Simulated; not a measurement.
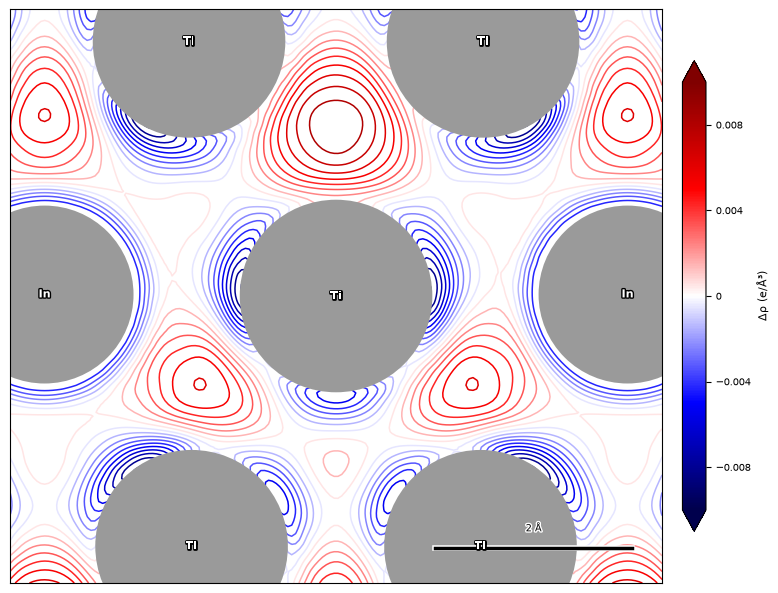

Ti3In: difference of two self-consistent densities at the same geometry, ρ(r2SCAN) − ρ(PBE), on the (001) plane of the conventional cell. Grey discs cover the cores, where the PAW densities can't be compared. Cores are masked to 1.0 Å (Ti) and 0.9 Å (In).

Space group P6_3/mmc. The cell comes from a database of computed structures, not from a measurement.

Both runs: unnamed code, scalar-relativistic, plane waves and PAW, same cutoff, k-points and PAW files (made with PBE).

```xyz
8
Lattice="5.9029 0.0000 0.0000 -2.9515 5.1121 0.0000 0.0000 0.0000 4.7740" Properties=species:S:1:pos:R:3 pbc="T T T"
Ti    0.0000    1.6892    1.1935
Ti    1.4886    4.2675    1.1935
Ti   -1.4886    4.2675    1.1935
Ti    2.9515    3.4229    3.5805
Ti    1.4629    0.8446    3.5805
Ti    4.4401    0.8446    3.5805
In    0.0000    3.4081    3.5805
In    2.9515    1.7040    1.1935
```

Q: How does the change of level move the electrons?

A: Against PBE, and outside the masked cores, the largest gain, 0.009 e/Å³, lies 1.7 Å from a titanium nucleus and 2.3 Å from an indium one, and the largest loss lies at the edge of the masked core of Ti.
- Bader charges are Ti +0.45 and In −1.34 e with PBE and Ti +0.51 and In −1.52 e with r2SCAN. Among metals such charges hang on how the charge between the atoms is shared out.
- At this volume the pressure is 1 GPa with PBE and 0 GPa with r2SCAN.

Run times: 96 s (r2SCAN) and 81 s (base cell), on 2 threads of Arm Neoverse N1 (shared host).
